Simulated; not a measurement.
MgO$_{2}$

```yaml
crystal:
  lattice:
    - [1.58398, 0.91451, 3.45688]
    - [1.58398, -2.74354, 0.00000]
    - [3.16797, 1.82903, -3.45688]
  atoms:
    - { symbol: Mg, position: [0.71350, 0.75000, 0.76009] }
    - { symbol: Mg, position: [0.28650, 0.25000, 0.23991] }
    - { symbol: O, position: [0.63444, 0.75000, 0.32594] }
    - { symbol: O, position: [0.08230, 0.25000, 0.81569] }
    - { symbol: O, position: [0.91770, 0.75000, 0.18431] }
    - { symbol: O, position: [0.36556, 0.25000, 0.67406] }
```

Space group P2₁/m; a point of a scan over the structure, not its minimum; a cell that goes back to a database of computed crystals (as listed there, or changed since), not necessarily the ambient phase; not relaxed (largest force 0.7 eV/Å); PAW files of the earlier set (soft_1).

These are results of DFT PBEsol, scalar-relativistic, plane waves, PAW, not measurements.

In a PAW calculation such maps are meaningful between the atoms, not at the nuclei.

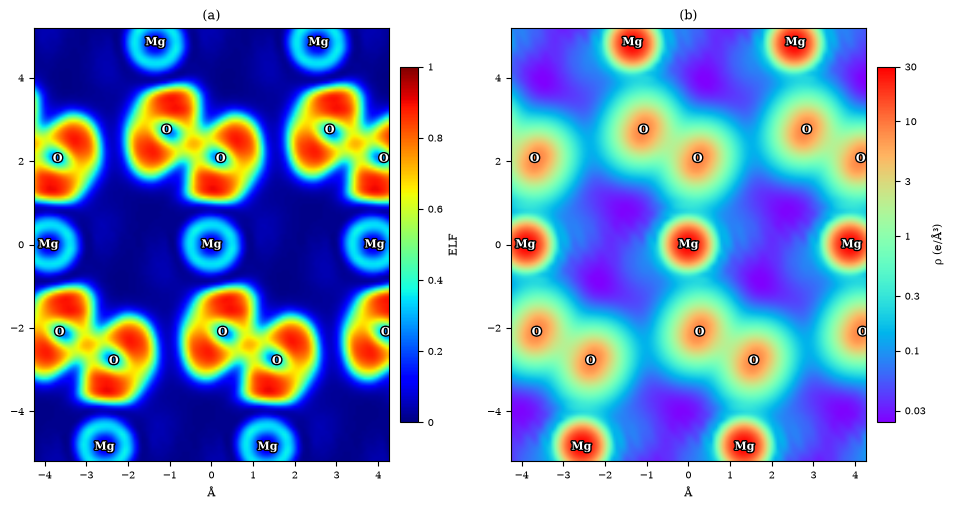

Figure 1. (a) electron localisation function; (b) valence pseudo-density on the (010) plane of the conventional cell.

### What do the fields say about this system?

- The section cuts through Mg and O sites.
- O–O (1.47 Å): ρ is about 1.8 e/Å³ halfway; the ELF peaks at about 0.70 between the atoms.
- Mg–O (2.07 Å): the density is about 0.37 e/Å³ at the midpoint; the ELF peaks at about 0.90 in the valence shell of O, 0.7 Å from its nucleus, and falls to about 0.05 next to Mg; a closed-shell, largely ionic contact.
- Mg–O (2.12 Å): the density is about 0.31 e/Å³ at the midpoint; the ELF peaks at about 0.85 in the valence shell of O, 0.7 Å from its nucleus, and is about 0.35 at the midpoint (a largely ionic contact).
- Between the atoms the lowest density in this plane is 0.02 e/Å³.

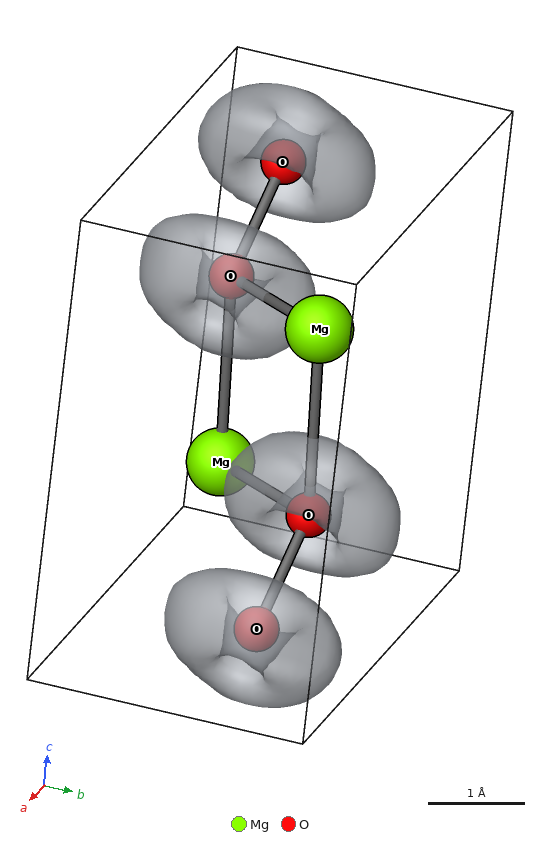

Figure 2. Isosurface of the electron localisation function at 0.75 (grey), seen at an oblique angle. Core shells and regions of very low density are left out. Sticks mark near contacts.

### Identify the bonds, lone pairs and shells in this picture.

At this value the surface marks out four regions wrapped around O (the valence shell of each), counted in one cell of 6 atoms. Regions shared between cells count once. Profiles from the grid: Mg–O (2.06 Å): the ELF peaks at about 0.90 in the valence shell of O, 0.6 Å from its nucleus, and is about 0.40 at the midpoint: a closed-shell, largely ionic contact.

### Does the calculation give a band gap?

It is gapped, with a Kohn–Sham gap of 2.5 eV at the computed k-points (the band edges may lie off the mesh, which would make the gap smaller).

Run time: the PBEsol single point behind this (6 atoms in its input) needed 19 s on 2 threads of Arm Neoverse N1, with a peak memory of 0.47 GiB. The command was `dft run input.yaml --threads 2 --pin off --max-ram 4096MiB --backend cpu --events-out ev --progress --plain --runs-dir out`. The host was shared, and the program was a development build.
